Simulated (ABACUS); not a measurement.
Geometry relaxation of TiC (part 3 of 3)

The same run, continued: TiC (2 atoms in the cell); Kohn-Sham DFT of a periodic cell, LDA, PseudoDojo NC SR 0.4.1 LDA standard, no spin polarisation (ABACUS 3.10.1); cutoff 1142.88 eV, 9×9×9 k-mesh, fermi-dirac of 0.05 eV. The structure derives from a Materials Project entry.

Geometry of the input (Å; fractional positions):
```
0.0000  2.1657  2.1657
2.1657  0.0000  2.1657
2.1657  2.1657  0.0000
Ti 0.0000  0.0000  0.0000
C  0.5000  0.5000  0.5000
```

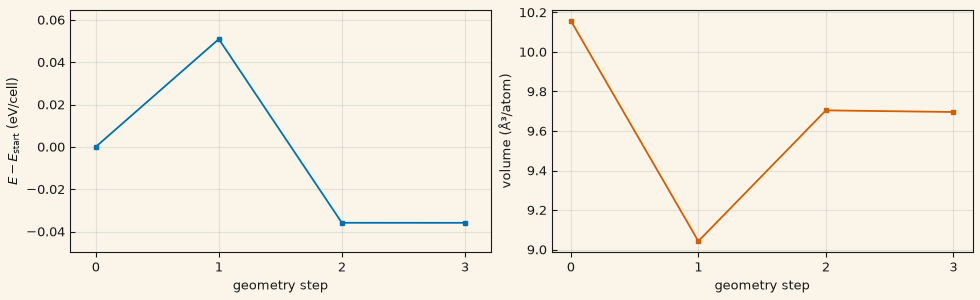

Fig. 1: Progress of the relaxation, step by step (steps are counted from 0).

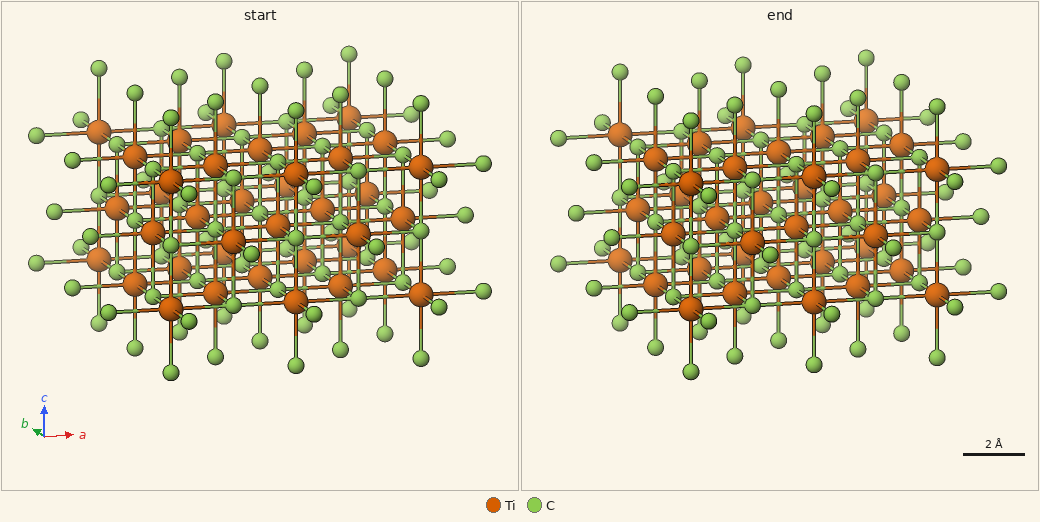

Fig. 2: Before (left) and after (right) the relaxation, at one scale (ball-and-stick view of the cell 4 times as large as that of the calculation, set on its symmetry axes, repeated 2 × 2 × 1, with bonded neighbours outside it, seen slightly off an axis). No atom moves by more than 0.005 Å relative to the cell. The drawn cell changes as follows: a = b = c 4.331 → 4.265 Å (−1.5 %); the volume changes by −4.5 %. Distances before and after: Ti1–C2 2.166 → 2.132 Å. The space group stays Fm-3m (No. 225). After 3 geometry steps the energy has fallen by 35.9 meV per cell of the calculation. All forces vanish by symmetry, so only the cell relaxes. Pressure: −12.00 GPa at the start and −0.02 GPa at the end. (Atoms are counted from 1 in the order of the input.)

Key numbers:

```json
{"quantity": "outcome", "value": "converged"}
{"quantity": "space group (tolerance 0.01 Å)", "value": "Fm-3m (225)"}
{"quantity": "electrons treated", "value": "16"}
{"quantity": "free energy", "value": "−1780.8479 eV"}
{"quantity": "Fermi energy", "value": "15.230 eV"}
{"quantity": "gap on the k-point mesh", "value": "none (metallic)"}
{"quantity": "pressure", "value": "−0.02 GPa"}
{"quantity": "final volume", "value": "19.39 Å³"}
{"quantity": "largest force (length of the vector) at the end", "value": "under 0.001 eV/Å"}
{"quantity": "final cell", "value": "a = 3.016 Å, b = 3.016 Å, c = 3.016 Å, α = 60.00°, β = 60.00°, γ = 60.00°"}
{"quantity": "hardware", "value": "4 threads of Intel Xeon (Granite Rapids), 16 GiB of memory available, shared host"}
{"quantity": "wall time", "value": "9.9 s (CPU time 39 s)"}
{"quantity": "peak memory", "value": "0.36 GiB"}
```
